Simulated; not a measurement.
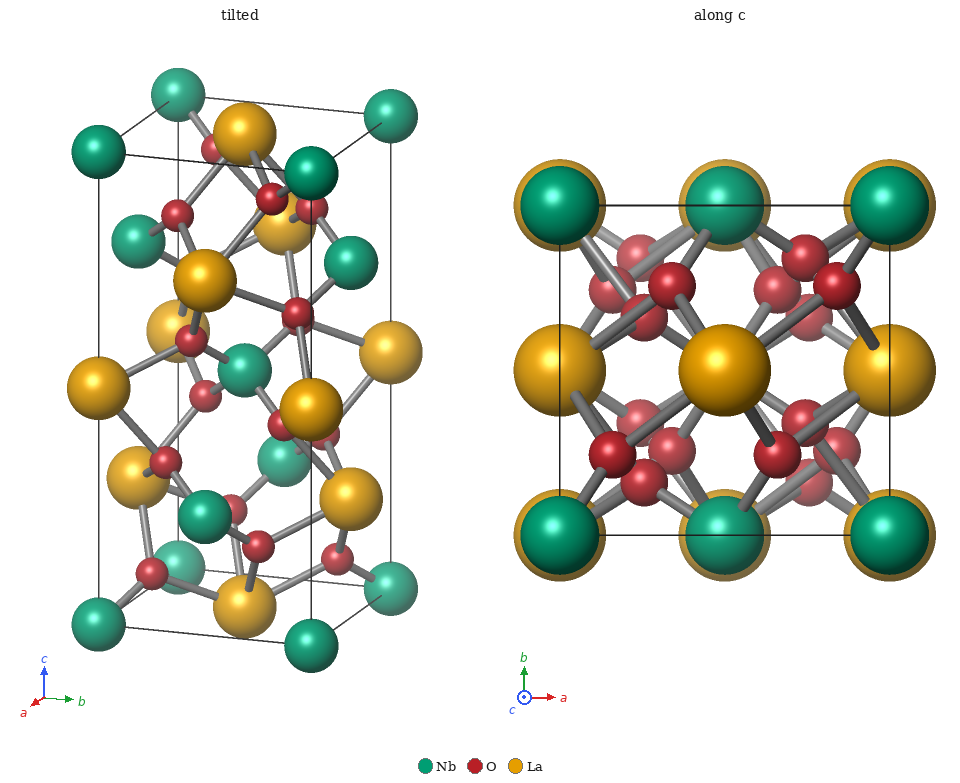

Ball-and-stick model, viewed slightly off an axis and along the c axis. The frame is the conventional unit cell; atoms at its boundary are shown with their periodic copies. Cell: a = 5.41 Å, b = 5.41 Å, c = 11.68 Å, α = 90.00°, β = 90.00°, γ = 90.00°.

Where the cell comes from: a structure as deposited in the Crystallography Open Database, scaled to 100.3 % of the listed volume. No relaxation was applied. An electronic-structure calculation with the program was run on it.

Question: Caption:

Answer: The material is LaNbO4. The structure has I4_1/a (No. 88) symmetry and a body-centred tetragonal lattice. The cell has 24 atoms, namely 4 La, 4 Nb, 16 O. The Nb atoms are each bonded to four O in a distorted tetrahedral arrangement at about 1.9 Å. Around each O lie two La and one Nb (about 2.5 Å to La, 1.9 Å to Nb). La bonds to eight O at about 2.5 Å. The bonds build a three-dimensional framework.

Setup: DFT, PAW plane waves, r2SCAN; a kinetic-energy cutoff of 500 eV, k-points about 0.26 Å⁻¹ apart, Fermi-Dirac smearing of 0.016 eV, no spin polarisation.

Question: Does it come out as a metal, or with a gap?

Answer: An insulator at this level, with a gap of 4.71 eV on the k-mesh.

Question: List the Bader charges.

Answer: La +2.26 e; Nb +2.75 e; O -1.25 e.

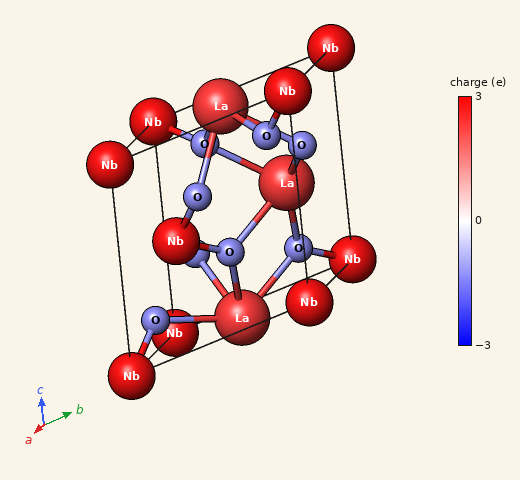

The atoms coloured by those charges. The run's cell of 12 atoms is drawn, so axes and origin can differ from the first picture.

Question: Is the structure in equilibrium?

Answer: No. The largest force is 0.11 eV/Å, on O. The pressure is 0.0 GPa, close to zero.

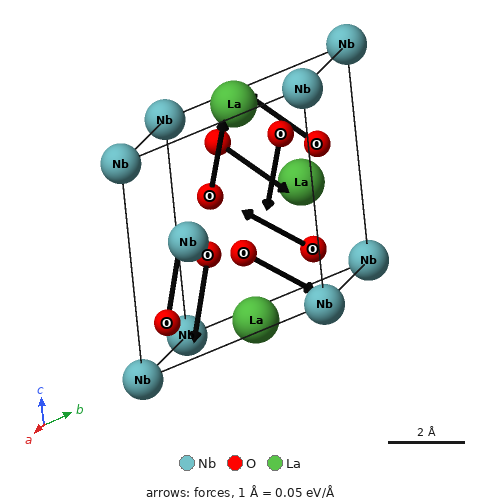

The forces as arrows. The run's cell of 12 atoms is drawn, so axes and origin can differ from the first picture.

The run behind this (12 atoms in its input) took 2.6 min on one thread (processor not recorded). The program was a development build.
